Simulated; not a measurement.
# A series of single points on TiC

System: TiC (I4/mmm, 2 atoms in the cell).
Method: DFT PBE, scalar-relativistic, plane waves, PAW, no spin polarisation.

The 5 runs differ only in the geometry, by a strain of the cell at fixed fractional positions. Against run 3, the strain is εxx = η and εyy = η. The structure derives from an entry of the Crystallography Open Database.

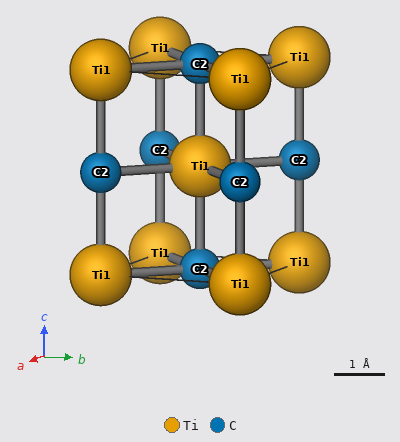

Figure 1. The structure of run 3 (ball-and-stick view of the cell 2 times as large as that of the calculation, set on its symmetry axes, seen slightly off an axis; atoms are numbered from 1 in the order of the input). An atom can appear more than once, as a periodic image.

## Input of run 3
```yaml
crystal:
  lattice:
    - [0.0, 2.164, 2.09908]
    - [2.164, 0.0, 2.09908]
    - [2.164, 2.164, 0.0]
  atoms:
    - { symbol: Ti, position: [0.0, 0.0, 0.0] }
    - { symbol: C, position: [0.5, 0.5, 0.5] }
basis:
  ecutwfc: 420
kpoints:
  mp_grid: { grid: [18, 18, 18] }
hamiltonian:
  xc: pbe
scf:
  occupations: { method: gaussian, width: 0.15 }
output:
  forces: true
  stress: true
  eigenvalues: true
```

Command:
```bash
dft run input.yaml --threads 1 --pin off --max-ram 2560MiB --backend cpu --events-out ev --progress --plain --runs-dir out
```

Run 2 differs from it as follows:
```diff
-    - [0.0, 2.164, 2.09908]
-    - [2.164, 0.0, 2.09908]
-    - [2.164, 2.164, 0.0]
+    - [0.0, 2.13154, 2.09908]
+    - [2.13154, 0.0, 2.09908]
+    - [2.13154, 2.13154, 0.0]
```

## Results, with one run withheld

```tsv
run	strain parameter η (%)	free energy per atom, from the lowest run given (meV)	pressure (GPa)
1	−3.0000	57.97	28.71
2	−1.5000	?	?
3	0.0000	0.01	9.57
4	1.5000	0.00	2.04
5	3.0000	15.80	−4.34
```

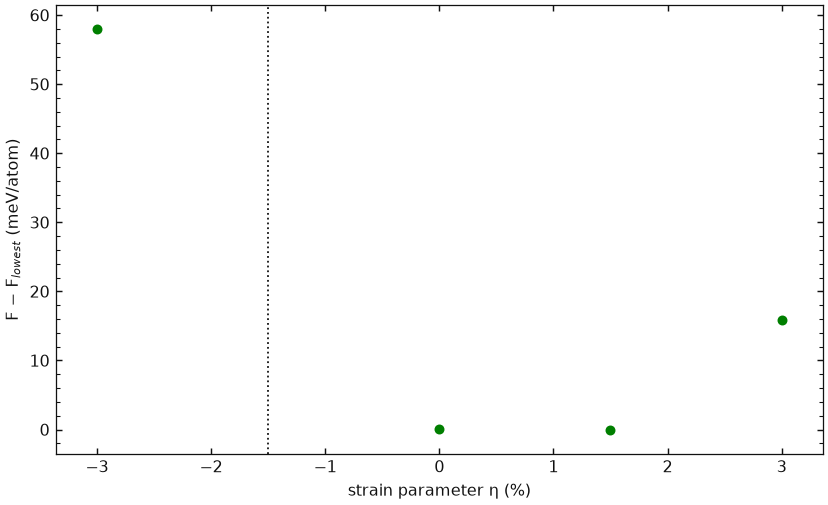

Figure 2. Free energy per atom of the runs given; the dotted line marks run 2.

Fit the runs given and predict run 2.

A quadratic polynomial in the coordinate, fitted to the 4 runs given, misses them by at most 0.76 meV per atom. With x = η − 0.3750, it reads F = −1.4598 − 3.9315 x + 4.0441 x² (meV per atom). At run 2 it gives 20.13 meV per atom, and the run itself gives 18.38. The fit has its minimum at η = 0.8611 %.

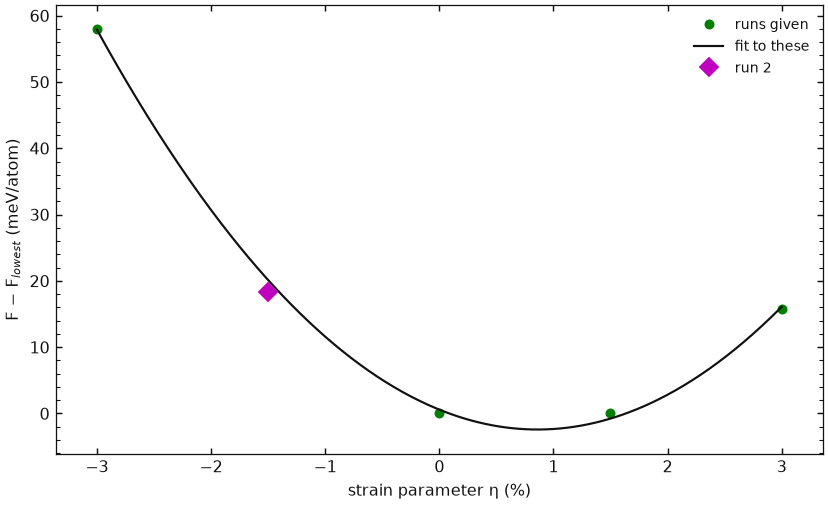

Figure 3. The fit and the withheld run.

## Output, shortened to warnings, some set-up lines, iterations and results (run 2)
```
Basis set: ecut = 420 eV, 339 PW (Γ), exchange–correlation on 40×40×48 points (8 copies of the dense FFT grid, shifted against one another)
Symmetry: 16 space group operations
k-points: 480 of 5832
Initial density: superposition of atomic densities (neutral atoms: chi_scale 0, normalization atom), corrected by the library's trained network
[...]
SCF iter   1: F=—  HF=-2752.201077 eV  |F-HF|=—  |Δ(HF+E_count)|=         —  Δρ=3.91e-3  dr2=2.35e-3  ethr=1.77e-3  ⟨swp⟩=4.4  Hψ=28604  notcnv=0
SCF iter   2: F=—  HF=-2752.200612 eV  |F-HF|=—  |Δ(HF+E_count)|=   4.65e-4  Δρ=2.55e-3  dr2=1.13e-3  ethr=1.47e-5  ⟨swp⟩=1.0  Hψ=9600  notcnv=0
SCF iter   3: F=—  HF=-2752.200449 eV  |F-HF|=—  |Δ(HF+E_count)|=   1.63e-4  Δρ=2.08e-4  dr2=2.05e-6  ethr=7.09e-6  ⟨swp⟩=2.2  Hψ=6772  notcnv=0
SCF iter   4: F=—  HF=-2752.200451 eV  |F-HF|=—  |Δ(HF+E_count)|=   2.25e-6  Δρ=3.14e-5  dr2=8.95e-8  ethr=1.28e-8  ⟨swp⟩=2.6  Hψ=9462  notcnv=0
SCF iter   5: F=-2752.200451 eV  HF=-2752.200451 eV  |F-HF|=3.46e-9  |Δ(HF+E_count)|=   8.24e-9  Δρ=6.15e-6  dr2=6.32e-9  ethr=5.59e-10  ⟨swp⟩=2.0  Hψ=9532  notcnv=0
SCF iter   6: F=-2752.200451 eV  HF=-2752.200451 eV  |F-HF|=4.55e-12  |Δ(HF+E_count)|=   1.22e-9  Δρ=4.50e-7  dr2=1.77e-11  ethr=3.95e-11  ⟨swp⟩=1.7  Hψ=17914  notcnv=0
SCF 1 converged in 6 iterations: F = -2752.200451 eV  dr2 = 1.77e-11
SCF converged after 6 iterations
Free energy (F): -2752.200451 eV
Harris-Foulkes:  -2752.200451 eV  (|F-HF|=4.55e-12)
Internal energy: -2752.197118 eV  (E = F + TS)
E sigma→0 (E₀):  -2752.198785 eV
Entropy (-TS):   -0.003333 eV (-1.667 meV/atom)
Fermi energy:    15.811528 eV
--- Per-component energies (eV) ---
  E_band       = -92.863380
  E_kinetic    = 366.445888
  E_local      = -737.664149  (includes V_loc(G=0)·N_el)
  E_nonlocal   = 32.310569
  E_hartree    = 303.835046
  E_xc         = -148.599196
  E_vxc        = -185.686840  (∫ρ·V_xc dr)
  E_paw        = -1145.736389  (= ΣΔE_a)
  E_vpaw       = -175.939114  (= ΣTr[D̂ρ^β])
  E_aug_tail   = 0.000139  (compensation charges beyond the density's cutoff)
  E_ewald      = -1422.789027
  E_smearing   = -0.003333  (= −TS)
  E_closure    = 0.000000  (closes the sum)
  Σ components = -2752.200451   (vs F -2752.200451, Δ=0.00e0)
--- Forces (eV/Å), atoms counted from 1 ---
  atom   1  Ti     0.00000000     0.00000000     0.00000000
  atom   2  C      0.00000000    -0.00000000    -0.00000000
  max |Σ_I F_I| component: 7.89e-31 eV/Å
--- Stress (GPa, compression-positive) ---
       15.707382       0.000000      -0.000000
        0.000000      15.707382      -0.000000
       -0.000000      -0.000000      23.782049
  P = ⅓ Tr σ = 18.3989 GPa (183.989 kbar)
```

Timing: 5 timed runs behind this (PBE single point; inputs of 2 atoms) took 3 to 7 s of wall time each (median 6.8 s), on one thread of Arm Neoverse V1. The hosts were shared, so the times are rough. The program was a development build.
